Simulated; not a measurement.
## Run report: W3O, geometry relaxation (part 1 of 2)

- system: W3O (8 atoms in the cell)
- method: DFT PBE, scalar-relativistic, plane waves, PAW, no spin polarisation

The structure derives from a Materials Project entry.

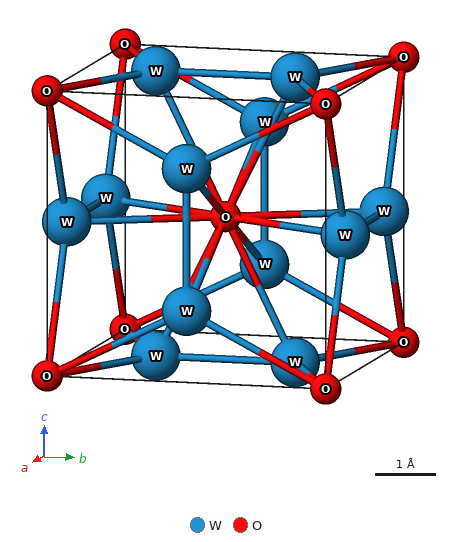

Fig. 1: The structure as given in the input (ball-and-stick view of the cell of the calculation, seen slightly off an axis).

Key numbers:

```tsv
quantity	value
outcome	converged
space group (tolerance 0.01 Å)	Pm-3n (223)
electrons treated	96
free energy	−63431.9999 eV
Fermi energy	19.338 eV
gap on the k-point mesh	none (metallic)
pressure	−0.01 GPa
final volume	116.54 Å³
largest force (length of the vector) at the end	under 0.001 eV/Å
final cell	a = 4.885 Å, b = 4.885 Å, c = 4.885 Å, α = 90.00°, β = 90.00°, γ = 90.00°
hardware	2 threads of AMD EPYC (Zen 3), 192 GiB of memory available, shared host
wall time	31 s (CPU time 61 s)
peak memory	0.56 GiB
```

Remarks:

Spin–orbit coupling is left out, which matters for W.

The input:
```yaml
crystal:
  lattice:
    - [4.8892325523, 0.0, 0.0]
    - [0.0, 4.8892325523, 0.0]
    - [0.0, 0.0, 4.8892325523]
  atoms:
    - { symbol: W, position: [0.5, 0.75, 0.0] }
    - { symbol: W, position: [0.0, 0.5, 0.75] }
    - { symbol: W, position: [0.25, 0.0, 0.5] }
    - { symbol: W, position: [0.5, 0.25, 0.0] }
    - { symbol: W, position: [0.0, 0.5, 0.25] }
    - { symbol: W, position: [0.75, 0.0, 0.5] }
    - { symbol: O, position: [0.5, 0.5, 0.5] }
    - { symbol: O, position: [0.0, 0.0, 0.0] }
basis:
  ecutwfc: 420
kpoints:
  mp_grid: { grid: [8, 8, 8] }
hamiltonian:
  xc: pbe
scf:
  occupations: { method: gaussian, width: 0.1 }
output:
  forces: true
  stress: true
  eigenvalues: true
  write_density: true
  write_potential: true
  elf: true
  volumetric_format: npy
relax:
  adjacent_minimum: "off"
  f_tol: 0.005
  max_steps: 80
  cell: { stress_tol: 0.05 }
```

Launched with:
```bash
dft run input.yaml --threads 2 --pin off --max-ram 5120MiB --backend cpu --events-out ev --progress --plain --runs-dir out
```

Output:
```
Engine: dft, x86_64-unknown-linux-gnu
Pseudopotentials: kind: paw
Pseudopotential: W, paw, valence charge 14, recommended cutoff 420 eV (normal), W.paw
Pseudopotential: O, paw, valence charge 6, recommended cutoff 420 eV (normal), O.paw
Functional definition: PBE
  parameter kappa = 0.804
  parameter beta = 0.06672455060314922
  exchange = pbe_x(kappa = kappa, mu = beta*pi^2/3)
  correlation = pbe_c(beta = beta)
Crystal: 8 atoms, lattice volume = 116.875 Å³
Basis set: ecut = 420 eV, 2301 PW (Γ), exchange–correlation on 72×72×72 points (8 copies of the dense FFT grid, shifted against one another)
Bands: 58, of which v1, the nominal top of the filled ones, is band 48 counted from 1 (47 counted from 0)
Symmetry: 48 space group operations
Space group: Pm-3n (ITA 223), of the structure as read, at distance tolerance 4.9e-5 Å
k-points: 35 of 512
Non-local potential: W, projectors of the file, l = 0: 3, l = 1: 2, l = 2: 2, l = 3: 1
Non-local potential: O, projectors of the file, l = 0: 2, l = 1: 2, l = 2: 1
PAW form: soft (Blöchl's): semilocal exchange-correlation on the pseudo side does not see the compensation charge
PAW one-centre angular grid: W, 590 points (default); XC on 64 Gauss nodes
PAW one-centre angular grid: O, 110 points (default); XC on 64 Gauss nodes
Initial density: superposition of atomic densities (neutral atoms: chi_scale 0, normalization atom), corrected by the library's trained network
Initial wavefunctions: pseudopotential atomic-orbital guess
Functional: x = pbe(κ = 0.804, μ = 0.2195149727645171), c = pbe(β = 0.06672455060314922)
SCF iter   1: F=—  HF=-63432.040672 eV  |F-HF|=—  |Δ(HF+E_count)|=         —  Δρ=1.56e-2  dr2=2.39e-1  ethr=1.77e-3  ⟨swp⟩=4.6  Hψ=7536  notcnv=0
preconditioner: auto → Kerker (q_TF=auto, 2.640 Å⁻¹)  [metal: Δε(μ)=0.036 eV  Ē_g=6.215 eV  σ=0.100 eV  W_gap=0.20  n_scr=32 (ndim 8)  ℏωp=23.8 eV  f_vac=0.000  D(μ)=6.76/eV (n_scr^D=80)]
SCF iter   2: F=—  HF=-63432.007352 eV  |F-HF|=—  |Δ(HF+E_count)|=   3.33e-2  Δρ=7.26e-3  dr2=5.15e-2  ethr=2.49e-4  ⟨swp⟩=1.8  Hψ=2450  notcnv=0
SCF iter   3: F=—  HF=-63431.999246 eV  |F-HF|=—  |Δ(HF+E_count)|=   8.11e-3  Δρ=1.29e-3  dr2=1.46e-3  ethr=5.36e-5  ⟨swp⟩=2.0  Hψ=2670  notcnv=0
SCF iter   4: F=—  HF=-63431.999243 eV  |F-HF|=—  |Δ(HF+E_count)|=   2.56e-6  Δρ=1.38e-4  dr2=2.83e-5  ethr=1.52e-6  ⟨swp⟩=2.5  Hψ=2666  notcnv=0
SCF iter   5: F=—  HF=-63431.999200 eV  |F-HF|=—  |Δ(HF+E_count)|=   4.34e-5  Δρ=3.32e-5  dr2=2.09e-6  ethr=2.95e-8  ⟨swp⟩=2.5  Hψ=3105  notcnv=0
SCF iter   6: F=-63431.999199 eV  HF=-63431.999199 eV  |F-HF|=2.61e-8  |Δ(HF+E_count)|=   4.48e-7  Δρ=7.17e-6  dr2=6.88e-8  ethr=1.04e-10  ⟨swp⟩=12.7  Hψ=14695  notcnv=0
SCF 1 converged in 6 iterations: F = -63431.999199 eV  dr2 = 6.88e-8
  greatest PAW one-centre occupation: 1.000 electrons in one spin orbital (limit 2), on the W atom at site 5 (counted from 0), in its partial waves of l = 0
relax step   1: F+E_penalty+E_count = -63431.99919940 eV  Δ(F+E_penalty+E_count) = +0.000e0 eV  max|allowed force component| = 4.613e-17 eV/Å  Δτ_max = 0.0000 Å  P = -0.719 GPa  Ω = 116.875 Å³  (6 SCF iters, dr2 threshold 1.00e-7 eV, accepted)
Crystal: 8 atoms, lattice volume = 115.857 Å³
Initial density: handed on by an earlier stage of this run
Initial wavefunctions: those handed on with the density
iter 1 solved again at ethr=6.74e-6 eV; its pass at ethr=3.10e-3 eV (dr2=6.47e-3 eV) is discarded
SCF iter   1: F=—  HF=-63431.999630 eV  |F-HF|=—  |Δ(HF+E_count)|=         —  Δρ=1.77e-3  dr2=6.34e-3  ethr=6.74e-6  ⟨swp⟩=2.9  Hψ=8751  notcnv=0
preconditioner: auto → Kerker (q_TF=auto, 2.644 Å⁻¹)  [metal: Δε(μ)=0.014 eV  Ē_g=6.255 eV  σ=0.100 eV  W_gap=0.08  n_scr=32 (ndim 8)  ℏωp=23.9 eV  f_vac=0.000  D(μ)=7.00/eV (n_scr^D=80)]
SCF iter   2: F=—  HF=-63431.998995 eV  |F-HF|=—  |Δ(HF+E_count)|=   6.35e-4  Δρ=8.48e-4  dr2=1.86e-3  ethr=6.60e-6  ⟨swp⟩=1.0  Hψ=2031  notcnv=0
SCF iter   3: F=—  HF=-63431.998639 eV  |F-HF|=—  |Δ(HF+E_count)|=   3.56e-4  Δρ=1.67e-4  dr2=7.32e-5  ethr=1.93e-6  ⟨swp⟩=1.6  Hψ=2158  notcnv=0
SCF iter   4: F=—  HF=-63431.998587 eV  |F-HF|=—  |Δ(HF+E_count)|=   5.26e-5  Δρ=3.81e-5  dr2=1.18e-6  ethr=7.63e-8  ⟨swp⟩=2.0  Hψ=2671  notcnv=0
iter 5 did not close the SCF: its close was put off for the readings that it lacked (scf_convergence_deferred on its scf_iter line)
SCF iter   5: F=-63431.998586 eV  HF=-63431.998586 eV  |F-HF|=8.76e-9  |Δ(HF+E_count)|=   2.66e-8  Δρ=4.68e-6  dr2=2.12e-8  ethr=1.23e-9  ⟨swp⟩=2.0  Hψ=2790  notcnv=0
SCF iter   6: F=-63431.998586 eV  HF=-63431.998586 eV  |F-HF|=0.00e0  |Δ(HF+E_count)|=   3.48e-9  Δρ=5.99e-7  dr2=2.39e-10  ethr=2.21e-11  ⟨swp⟩=6.5  Hψ=11850  notcnv=0
SCF 2 converged in 6 iterations: F = -63431.998586 eV  dr2 = 2.39e-10
relax step   2: F+E_penalty+E_count = -63431.99858649 eV  Δ(F+E_penalty+E_count) = +6.129e-4 eV  max|allowed force component| = 4.496e-17 eV/Å  Δτ_max = 0.0000 Å  P = +1.453 GPa  Ω = 115.857 Å³  energy of the carried Pulay correction = +1.669e-3 eV  (6 SCF iters, dr2 threshold 8.00e-7 eV, rejected (line search))
Crystal: 8 atoms, lattice volume = 116.536 Å³
iter 1 solved again at ethr=3.04e-6 eV; its pass at ethr=3.10e-3 eV (dr2=2.92e-3 eV) is discarded
SCF iter   1: F=—  HF=-63432.001022 eV  |F-HF|=—  |Δ(HF+E_count)|=         —  Δρ=1.18e-3  dr2=2.87e-3  ethr=3.04e-6  ⟨swp⟩=3.3  Hψ=9324  notcnv=0
preconditioner: auto → Kerker (q_TF=auto, 2.642 Å⁻¹)  [metal: Δε(μ)=0.004 eV  Ē_g=6.234 eV  σ=0.100 eV  W_gap=0.02  n_scr=32 (ndim 8)  ℏωp=23.8 eV  f_vac=0.000  D(μ)=7.05/eV (n_scr^D=80)]
SCF iter   2: F=—  HF=-63432.000729 eV  |F-HF|=—  |Δ(HF+E_count)|=   2.93e-4  Δρ=5.63e-4  dr2=8.32e-4  ethr=2.99e-6  ⟨swp⟩=1.0  Hψ=2031  notcnv=0
SCF iter   3: F=—  HF=-63432.000563 eV  |F-HF|=—  |Δ(HF+E_count)|=   1.66e-4  Δρ=1.13e-4  dr2=3.49e-5  ethr=8.67e-7  ⟨swp⟩=1.5  Hψ=2147  notcnv=0
SCF iter   4: F=—  HF=-63432.000528 eV  |F-HF|=—  |Δ(HF+E_count)|=   3.50e-5  Δρ=2.69e-5  dr2=6.29e-7  ethr=3.63e-8  ⟨swp⟩=2.0  Hψ=2617  notcnv=0
SCF iter   5: F=—  HF=-63432.000523 eV  |F-HF|=—  |Δ(HF+E_count)|=   4.83e-6  Δρ=4.01e-6  dr2=1.77e-8  ethr=6.55e-10  ⟨swp⟩=2.0  Hψ=2806  notcnv=0
SCF iter   6: F=—  HF=-63432.000523 eV  |F-HF|=—  |Δ(HF+E_count)|=  5.38e-10  Δρ=4.79e-7  dr2=1.53e-10  ethr=1.85e-11  ⟨swp⟩=2.1  Hψ=2695  notcnv=0
SCF iter   7: F=-63432.000523 eV  HF=-63432.000523 eV  |F-HF|=0.00e0  |Δ(HF+E_count)|=  3.64e-11  Δρ=6.79e-8  dr2=3.58e-12  ethr=1.00e-12  ⟨swp⟩=6.1  Hψ=9556  notcnv=0
SCF 3 converged in 7 iterations: F = -63432.000523 eV  dr2 = 3.58e-12
  greatest PAW one-centre occupation: 1.000 electrons in one spin orbital (limit 2), on the W atom at site 4 (counted from 0), in its partial waves of l = 0
relax step   3: F+E_penalty+E_count = -63432.00052293 eV  Δ(F+E_penalty+E_count) = -1.324e-3 eV  max|allowed force component| = 5.392e-17 eV/Å  Δτ_max = 0.0000 Å  P = -0.007 GPa  Ω = 116.536 Å³  energy of the carried Pulay correction = +5.539e-4 eV  (7 SCF iters, accepted)
Initial wavefunctions: pseudopotential atomic-orbital guess (no wavefunctions were taken with the density)
iter 1 solved again at ethr=5.27e-9 eV; its pass at ethr=3.10e-3 eV (dr2=5.06e-6 eV) is discarded
SCF iter   1: F=—  HF=-63431.999955 eV  |F-HF|=—  |Δ(HF+E_count)|=         —  Δρ=1.77e-5  dr2=6.40e-8  ethr=5.27e-9  ⟨swp⟩=4.2  Hψ=14284  notcnv=0
preconditioner: auto → Kerker (q_TF=auto, 2.642 Å⁻¹)  [metal: Δε(μ)=0.018 eV  Ē_g=6.227 eV  σ=0.100 eV  W_gap=0.10  n_scr=32 (ndim 8)  ℏωp=23.8 eV  f_vac=0.000  D(μ)=7.03/eV (n_scr^D=80)]
SCF iter   2: F=—  HF=-63431.999921 eV  |F-HF|=—  |Δ(HF+E_count)|=   3.39e-5  Δρ=8.73e-6  dr2=1.19e-8  ethr=6.66e-11  ⟨swp⟩=2.0  Hψ=2881  notcnv=0
SCF iter   3: F=—  HF=-63431.999921 eV  |F-HF|=—  |Δ(HF+E_count)|=   1.67e-8  Δρ=1.17e-6  dr2=5.21e-10  ethr=1.24e-11  ⟨swp⟩=2.0  Hψ=2864  notcnv=0
iter 4 did not close the SCF: its close was put off for the readings that it lacked (scf_convergence_deferred on its scf_iter line)
SCF iter   4: F=-63431.999921 eV  HF=-63431.999921 eV  |F-HF|=2.91e-11  |Δ(HF+E_count)|=  3.42e-10  Δρ=1.43e-7  dr2=1.52e-11  ethr=1.00e-12  ⟨swp⟩=2.0  Hψ=2299  notcnv=0
iter 5 did not close the SCF: its close was put off for the readings that it lacked (scf_convergence_deferred on its scf_iter line)
SCF iter   5: F=-63431.999921 eV  HF=-63431.999921 eV  |F-HF|=1.46e-11  |Δ(HF+E_count)|=  1.46e-11  Δρ=3.15e-8  dr2=7.78e-13  ethr=1.00e-12  ⟨swp⟩=1.0  Hψ=2030  notcnv=0
iter 6 did not close the SCF: its close was put off for the readings that it lacked (scf_convergence_deferred on its scf_iter line)
SCF iter   6: F=-63431.999921 eV  HF=-63431.999921 eV  |F-HF|=1.46e-11  |Δ(HF+E_count)|=  2.91e-11  Δρ=1.05e-8  dr2=1.20e-13  ethr=1.00e-12  ⟨swp⟩=1.0  Hψ=2030  notcnv=0
iter 7 did not close the SCF: its close was put off for the readings that it lacked (scf_convergence_deferred on its scf_iter line)
SCF iter   7: F=-63431.999921 eV  HF=-63431.999921 eV  |F-HF|=2.91e-11  |Δ(HF+E_count)|=  4.37e-11  Δρ=2.49e-9  dr2=2.45e-15  ethr=1.00e-12  ⟨swp⟩=1.0  Hψ=2030  notcnv=0
SCF iter   8: F=-63431.999921 eV  HF=-63431.999921 eV  |F-HF|=2.91e-11  |Δ(HF+E_count)|=  1.46e-11  Δρ=3.55e-10  dr2=1.12e-16  ethr=1.00e-12  ⟨swp⟩=2.6  Hψ=5178  notcnv=0
SCF 4 converged in 8 iterations: F = -63431.999921 eV  dr2 = 1.12e-16
relax step   4: F+E_penalty+E_count = -63431.99992094 eV  Δ(F+E_penalty+E_count) = +6.020e-4 eV  max|allowed force component| = 5.437e-17 eV/Å  Δτ_max = 0.0000 Å  P = -0.014 GPa  Ω = 116.536 Å³  stress off target by 1.35e-2 GPa  SCF on the basis re-selected at this cell (its energy is not comparable with the rows above)  (8 SCF iters)
```

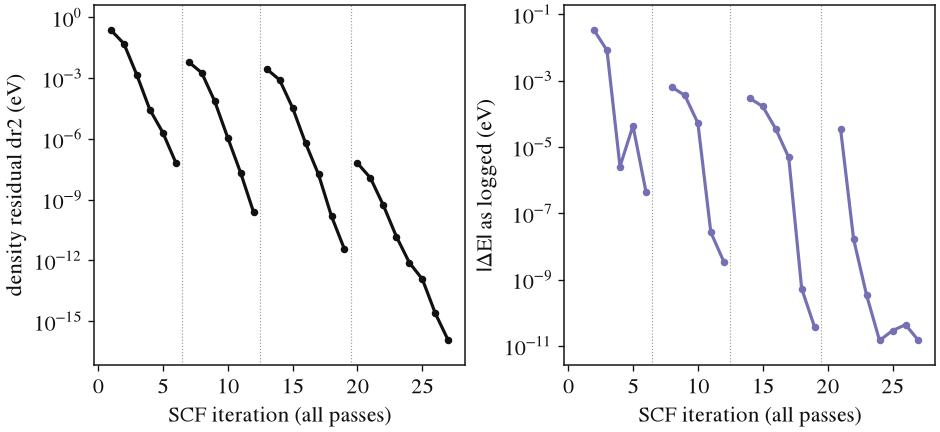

Fig. 2: Convergence of the self-consistent field: density residual dr2 and size of the energy change against the SCF iteration. The dotted lines part the SCF passes of the relaxation: geometry steps, rejected trials and re-solves on a re-selected basis. The passes take 6, 6, 7 and 8 iterations.

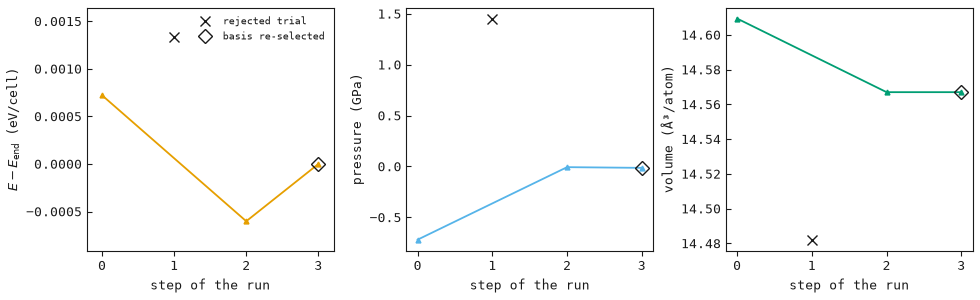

Fig. 3: Progress of the relaxation, step by step (the first geometry is step 0 here and step 1 in the log). Over 2 geometry steps the energy falls by 1.3 meV per cell of the calculation. All forces vanish by symmetry, so only the cell relaxes. The pressure goes from −0.72 to −0.01 GPa. The line search rejected the trial step at point 1 (counted from 0) and went back. The atoms keep their places relative to the cell (all moves are under 0.005 Å). The volume changes by −0.3 %, with a = b = c 4.889 → 4.885 Å (−0.1 %). The space group stays Pm-3n (No. 223). A last SCF at the same geometry on a re-selected plane-wave basis shifts the energy by +0.6 meV per cell of the calculation.
